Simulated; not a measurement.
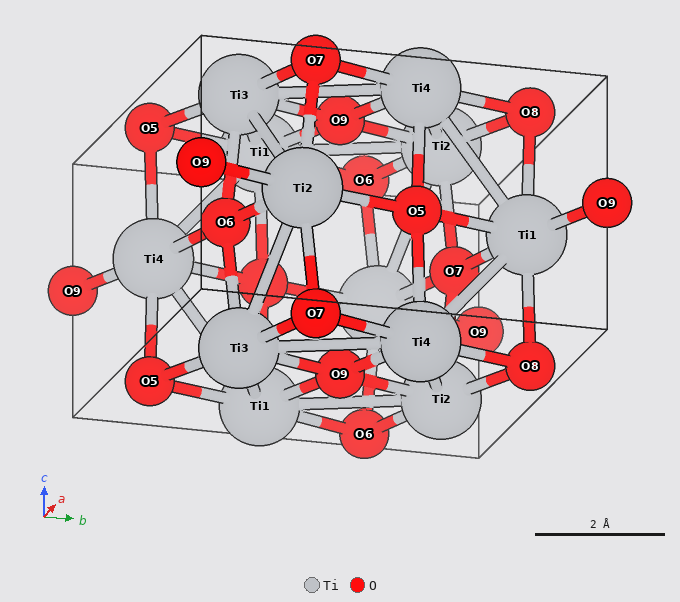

**Figure 1.** The input geometry of the first run (ball-and-stick view of the cell 2 times as large as that of the calculation, set on its symmetry axes, seen at an oblique angle; atoms are numbered from 1 in the order of the input). An atom can appear more than once, as a periodic image.

# What a change does: geometry relaxation on Ti4O5

System: Ti4O5 (I4/m, 9 atoms in the cell).
Method of the first run: DFT PBE, scalar-relativistic, plane waves, PAW, no spin polarisation.

The structure derives from a Materials Project entry. Text and figures count atoms from 1; the logs count them from 0 in places.

The input, the first run:
```yaml
crystal:
  lattice:
    - [-3.3061679222, 3.3061679222, 2.0752854791]
    - [3.3061679222, -3.3061679222, 2.0752854791]
    - [3.3061679222, 3.3061679222, -2.0752854791]
  atoms:
    - { symbol: Ti, position: [0.6086975175, 0.2165475175, 0.825245035] }
    - { symbol: Ti, position: [0.2165475175, 0.3913024825, 0.60785] }
    - { symbol: Ti, position: [0.7834524825, 0.6086975175, 0.39215] }
    - { symbol: Ti, position: [0.3913024825, 0.7834524825, 0.174754965] }
    - { symbol: O, position: [0.908870145, 0.3107496375, 0.2196197825] }
    - { symbol: O, position: [0.3107496375, 0.091129855, 0.4018794925] }
    - { symbol: O, position: [0.6892503625, 0.908870145, 0.5981205075] }
    - { symbol: O, position: [0.091129855, 0.6892503625, 0.7803802175] }
    - { symbol: O, position: [0.5, 0.5, 0.0] }
basis:
  ecutwfc: 420
kpoints:
  mp_grid: { grid: [10, 10, 10] }
hamiltonian:
  xc: pbe
scf:
  occupations: { method: gaussian, width: 0.1 }
output:
  forces: true
  stress: true
  eigenvalues: true
relax:
  adjacent_minimum: "off"
  f_tol: 0.01
  max_steps: 60
  cell: { stress_tol: 0.05 }
```

Launched with:
```bash
dft run input.yaml --threads 2 --pin off --max-ram 5120MiB --backend cpu --events-out ev --progress --plain --runs-dir out
```

Hardware: 2 threads of Intel Xeon @ 2.50GHz (Skylake/Cascade Lake), 189 GiB of memory available, shared host.

Output, shortened to warnings, some set-up lines, iterations and results (the first run):
```
Basis set: ecut = 420 eV, 1759 PW (Γ), exchange–correlation on 72×72×72 points (8 copies of the dense FFT grid, shifted against one another)
Symmetry: 8 space group operations
k-points: 144 of 1000
Initial density: superposition of atomic densities (neutral atoms: chi_scale 0, normalization atom), corrected by the library's trained network
[...]
SCF iter   1: F=—  HF=-12847.792576 eV  |F-HF|=—  |Δ(HF+E_count)|=         —  Δρ=5.95e-3  dr2=1.28e-2  ethr=1.77e-3  ⟨swp⟩=4.3  Hψ=25598  notcnv=0
SCF iter   2: F=—  HF=-12847.793788 eV  |F-HF|=—  |Δ(HF+E_count)|=   1.21e-3  Δρ=1.76e-3  dr2=1.77e-3  ethr=1.64e-5  ⟨swp⟩=2.1  Hψ=13155  notcnv=0  defer=1
SCF iter   3: F=—  HF=-12847.793191 eV  |F-HF|=—  |Δ(HF+E_count)|=   5.97e-4  Δρ=5.04e-4  dr2=1.83e-4  ethr=2.26e-6  ⟨swp⟩=2.0  Hψ=12258  notcnv=0  defer=1
SCF iter   4: F=—  HF=-12847.793149 eV  |F-HF|=—  |Δ(HF+E_count)|=   4.23e-5  Δρ=1.04e-4  dr2=6.30e-6  ethr=2.35e-7  ⟨swp⟩=2.2  Hψ=10523  notcnv=0  defer=1
SCF iter   5: F=—  HF=-12847.793145 eV  |F-HF|=—  |Δ(HF+E_count)|=   3.27e-6  Δρ=2.39e-5  dr2=3.11e-7  ethr=8.07e-9  ⟨swp⟩=2.1  Hψ=11784  notcnv=0  defer=1
[... 36 lines ...]
SCF iter   2: F=—  HF=-12847.804625 eV  |F-HF|=—  |Δ(HF+E_count)|=   6.60e-6  Δρ=1.97e-6  dr2=2.41e-9  ethr=5.82e-12  ⟨swp⟩=3.9  Hψ=17009  notcnv=0
SCF iter   3: F=—  HF=-12847.804625 eV  |F-HF|=—  |Δ(HF+E_count)|=  3.55e-10  Δρ=6.68e-7  dr2=2.80e-10  ethr=3.09e-12  ⟨swp⟩=2.8  Hψ=13538  notcnv=0
SCF iter   4: F=-12847.804625 eV  HF=-12847.804625 eV  |F-HF|=1.09e-11  |Δ(HF+E_count)|=  1.46e-11  Δρ=1.56e-7  dr2=1.73e-11  ethr=1.00e-12  ⟨swp⟩=8.5  Hψ=26104  notcnv=0
SCF 7 converged in 4 iterations: F = -12847.804625 eV  dr2 = 1.73e-11
relax step   7: F+E_penalty+E_count = -12847.80462491 eV  Δ(F+E_penalty+E_count) = -1.528e-4 eV  max|allowed force component| = 3.647e-3 eV/Å  Δτ_max = 0.0000 Å  P = -0.010 …
basis re-selected at this cell: Δ(F+E_penalty+E_count) = -1.528e-4 eV, ΔP = +0.002 GPa vs the last step (what re-selecting the basis moved, of the pressure what is left beyond the Pulay correction that the steps carried, after the strain that the cell walked since its last selection, with what the …
SCF converged after 4 iterations
Free energy (F): -12847.804625 eV
Harris-Foulkes:  -12847.804625 eV  (|F-HF|=1.09e-11)
Internal energy: -12847.785431 eV  (E = F + TS)
E sigma→0 (E₀):  -12847.795028 eV
Entropy (-TS):   -0.019194 eV (-2.133 meV/atom)
Fermi energy:    15.114843 eV
--- Per-component energies (eV) ---
  E_band       = -531.716958
  E_kinetic    = 1978.881636
  E_local      = -4615.438530  (includes V_loc(G=0)·N_el)
  E_nonlocal   = 271.102371
  E_hartree    = 1831.049222
  E_xc         = -764.230154
  E_vxc        = -966.358314  (∫ρ·V_xc dr)
  E_paw        = -4981.364225  (= ΣΔE_a)
  E_vpaw       = -862.015328  (= ΣTr[D̂ρ^β])
  E_aug_tail   = 0.012574  (compensation charges beyond the density's cutoff)
  E_ewald      = -6567.798325
  E_smearing   = -0.019194  (= −TS)
  E_closure    = -0.000000  (closes the sum)
  Σ components = -12847.804625   (vs F -12847.804625, Δ=0.00e0)
--- Forces (eV/Å), atoms counted from 1 ---
  atom   1  Ti    -0.00364691    -0.00269250     0.00000000
  atom   2  Ti     0.00269250    -0.00364691     0.00000000
  atom   3  Ti    -0.00269250     0.00364691     0.00000000
  atom   4  Ti     0.00364691     0.00269250     0.00000000
  atom   5  O      0.00006751     0.00084004     0.00000000
  atom   6  O     -0.00084004     0.00006751     0.00000000
  atom   7  O      0.00084004    -0.00006751     0.00000000
  atom   8  O     -0.00006751    -0.00084004     0.00000000
  atom   9  O      0.00000000    -0.00000000     0.00000000
  max |Σ_I F_I| component: 2.39e-18 eV/Å
--- Stress (GPa, compression-positive) ---
       -0.000829      -0.000000       0.000000
        0.000000      -0.000829      -0.000000
        0.000000       0.000000      -0.027950
  P = ⅓ Tr σ = -0.0099 GPa (-0.099 kbar)
--- Relaxed structure (5 steps of the walk, 5 accepted, 2 SCFs on fresh bases) ---
  F+E_penalty+E_count = -12847.80462491 eV   max|allowed force component| = 3.647e-3 eV/Å   (the final SCF, on the basis selected at the relaxed cell)
  cell:  # Å, volume = 91.7278 Å³
[...]
```

The second run used a changed input.

The two runs side by side:

| quantity | the first run | the second run |
| --- | --- | --- |
| outcome | converged | converged |
| free energy per atom (eV) | −1427.5338 | −1427.5014 |
| energy per atom, smearing taken to zero (eV) | −1427.5328 | −1427.5014 |
| gap on the mesh (eV) | 0.00 | 0.00 |
| pressure (GPa) | −0.01 | −0.01 |
| volume per atom (Å³) | 10.19 | 10.13 |
| largest force (eV/Å) | 0.005 | 0.002 |
| SCF iterations | 32 | 94 |
| irreducible k-points | 144 | 4 |
| wall time (shared host) | 4.8 min | 34 s |

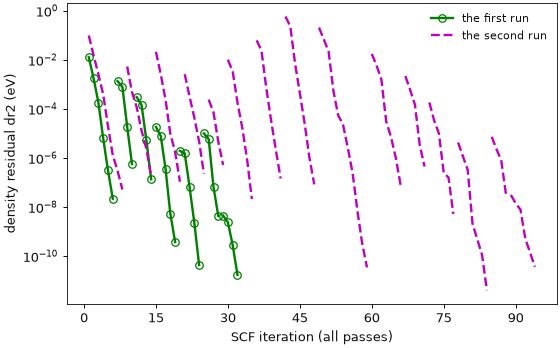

**Figure 2.** Convergence of the two runs: density residual dr2 against the SCF iteration. A break in a curve parts two SCF passes. The first run takes 32 iterations in all, and the second run takes 94.

What was changed in the input?

The change (lines with − go, lines with + come):
```diff
-  mp_grid: { grid: [10, 10, 10] }
+  mp_grid: { grid: [2, 2, 2] }
```

The free energy of the second run is 32.4 meV per atom higher, which measures how much it depends on this numerical setting. The volume per atom goes from 10.19 to 10.13 Å³. The SCF takes 94 iterations over all geometry steps against 32. The irreducible k-points go from 144 to 4. On the same kind of shared host the second run took about 0.12 times as long.

Output, shortened to warnings, some set-up lines, iterations and results (the second run):
```
Basis set: ecut = 420 eV, 1759 PW (Γ), exchange–correlation on 72×72×72 points (8 copies of the dense FFT grid, shifted against one another)
Symmetry: 8 space group operations
k-points: 4 of 8
Initial density: superposition of atomic densities (neutral atoms: chi_scale 0, normalization atom), corrected by the library's trained network
[...]
SCF iter   1: F=—  HF=-12847.233685 eV  |F-HF|=—  |Δ(HF+E_count)|=         —  Δρ=1.34e-2  dr2=9.89e-2  ethr=1.77e-3  ⟨swp⟩=4.0  Hψ=716  notcnv=0
SCF iter   2: F=—  HF=-12847.210844 eV  |F-HF|=—  |Δ(HF+E_count)|=   2.28e-2  Δρ=6.19e-3  dr2=1.50e-2  ethr=1.27e-4  ⟨swp⟩=3.0  Hψ=409  notcnv=0  defer=2
SCF iter   3: F=—  HF=-12847.206125 eV  |F-HF|=—  |Δ(HF+E_count)|=   4.72e-3  Δρ=1.58e-3  dr2=2.59e-3  ethr=1.93e-5  ⟨swp⟩=2.0  Hψ=338  notcnv=0  defer=2
SCF iter   4: F=—  HF=-12847.205762 eV  |F-HF|=—  |Δ(HF+E_count)|=   3.63e-4  Δρ=6.81e-4  dr2=3.94e-4  ethr=3.32e-6  ⟨swp⟩=2.2  Hψ=273  notcnv=0  defer=2
SCF iter   5: F=—  HF=-12847.205656 eV  |F-HF|=—  |Δ(HF+E_count)|=   1.06e-4  Δρ=1.52e-4  dr2=1.97e-5  ethr=5.05e-7  ⟨swp⟩=2.5  Hψ=377  notcnv=0  defer=2
[... 114 lines ...]
SCF iter   4: F=—  HF=-12847.512592 eV  |F-HF|=—  |Δ(HF+E_count)|=  1.44e-10  Δρ=8.34e-7  dr2=5.24e-10  ethr=1.02e-11  ⟨swp⟩=2.0  Hψ=273  notcnv=0
SCF iter   5: F=—  HF=-12847.512592 eV  |F-HF|=—  |Δ(HF+E_count)|=  4.27e-10  Δρ=3.77e-7  dr2=1.42e-10  ethr=1.00e-12  ⟨swp⟩=2.0  Hψ=274  notcnv=0
SCF iter   6: F=-12847.512592 eV  HF=-12847.512592 eV  |F-HF|=1.27e-11  |Δ(HF+E_count)|=  5.64e-11  Δρ=2.37e-7  dr2=3.69e-11  ethr=1.00e-12  ⟨swp⟩=6.5  Hψ=696  notcnv=0
SCF 15 converged in 6 iterations: F = -12847.512592 eV  dr2 = 3.69e-11
relax step  15: F+E_penalty+E_count = -12847.51259229 eV  Δ(F+E_penalty+E_count) = -5.708e-9 eV  max|allowed force component| = 1.465e-3 eV/Å  Δτ_max = 0.0000 Å  P = -0.010 …
basis re-selected at this cell: Δ(F+E_penalty+E_count) = -5.708e-9 eV, ΔP = +0.001 GPa vs the last step (what re-selecting the basis moved, of the pressure what is left beyond the Pulay correction that the steps carried, after the strain that the cell walked since its last selection, with what the …
SCF converged after 6 iterations
Free energy (F): -12847.512592 eV
Harris-Foulkes:  -12847.512592 eV  (|F-HF|=1.27e-11)
Internal energy: -12847.511816 eV  (E = F + TS)
E sigma→0 (E₀):  -12847.512204 eV
Entropy (-TS):   -0.000776 eV (-0.086 meV/atom)
Fermi energy:    15.047912 eV
--- Per-component energies (eV) ---
  E_band       = -524.938057
  E_kinetic    = 1978.530090
  E_local      = -4550.397959  (includes V_loc(G=0)·N_el)
  E_nonlocal   = 270.918673
  E_hartree    = 1801.969529
  E_xc         = -764.099822
  E_vxc        = -966.198559  (∫ρ·V_xc dr)
  E_paw        = -4981.221177  (= ΣΔE_a)
  E_vpaw       = -861.742145  (= ΣTr[D̂ρ^β])
  E_aug_tail   = 0.012796  (compensation charges beyond the density's cutoff)
  E_ewald      = -6603.223946
  E_smearing   = -0.000776  (= −TS)
  E_closure    = -0.000000  (closes the sum)
  Σ components = -12847.512592   (vs F -12847.512592, Δ=0.00e0)
--- Forces (eV/Å), atoms counted from 1 ---
  atom   1  Ti     0.00129101     0.00012260     0.00000000
  atom   2  Ti    -0.00012260     0.00129101     0.00000000
  atom   3  Ti     0.00012260    -0.00129101    -0.00000000
  atom   4  Ti    -0.00129101    -0.00012260    -0.00000000
  atom   5  O      0.00057653     0.00146492     0.00000000
  atom   6  O     -0.00146492     0.00057653    -0.00000000
  atom   7  O      0.00146492    -0.00057653     0.00000000
  atom   8  O     -0.00057653    -0.00146492    -0.00000000
  atom   9  O     -0.00000000     0.00000000     0.00000000
  max |Σ_I F_I| component: 3.47e-18 eV/Å
--- Stress (GPa, compression-positive) ---
       -0.013404       0.000000       0.000000
       -0.000000      -0.013404       0.000000
        0.000000       0.000000      -0.003092
  P = ⅓ Tr σ = -0.0100 GPa (-0.100 kbar)
--- Relaxed structure (13 steps of the walk, 12 accepted, 2 SCFs on fresh bases) ---
  F+E_penalty+E_count = -12847.51259229 eV   max|allowed force component| = 1.465e-3 eV/Å   (the final SCF, on the basis selected at the relaxed cell)
  cell:  # Å, volume = 91.1315 Å³
[...]
```

For the second run: The k-point mesh may be coarse for a cell of this size, so the results may not be converged.
